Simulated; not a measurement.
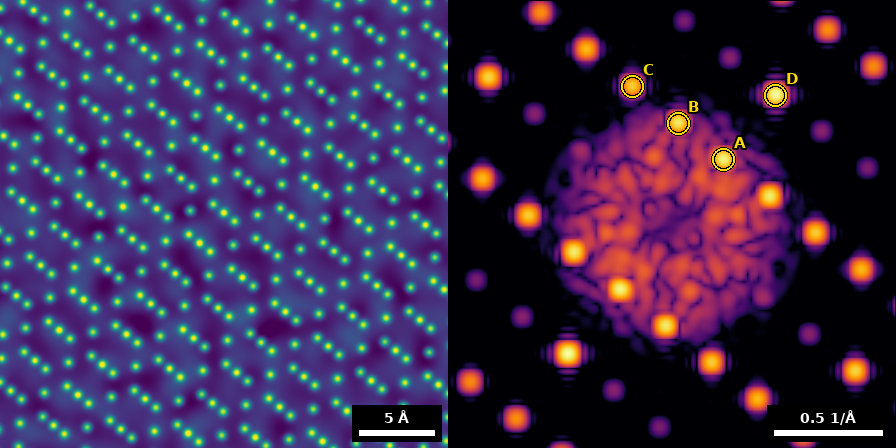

HAADF-like image of a crystal. The image is simulated as a sum over atoms of Z^1.6, blurred by a 0.50 Å probe (no channelling). The probe carries 15 % of its weight in a tail 2.5 times as wide. The speckle of an amorphous layer was added.

The right panel is the modulus of the image's Fourier transform on a logarithmic scale.

Q: Which lattice spacings do the marked spots stand for, and what angle do A and B enclose?

A: 2.6 Å, B: 2.1 Å, C: 1.5 Å, D: 1.3 Å; A and B enclose about 35°.

The crystal is Ta₃Au (Pm-3n, No. 223) along [110]; the spots are (002), (1 -1 2), (2 -2 2) and (004). Atomic positions: the end point of a relaxation with DFT, PAW plane waves, r2scan.

Time and hardware: the run behind this (8 atoms in its input) took 2.5 min of wall time on 2 threads (processor not recorded). The program was a development build.
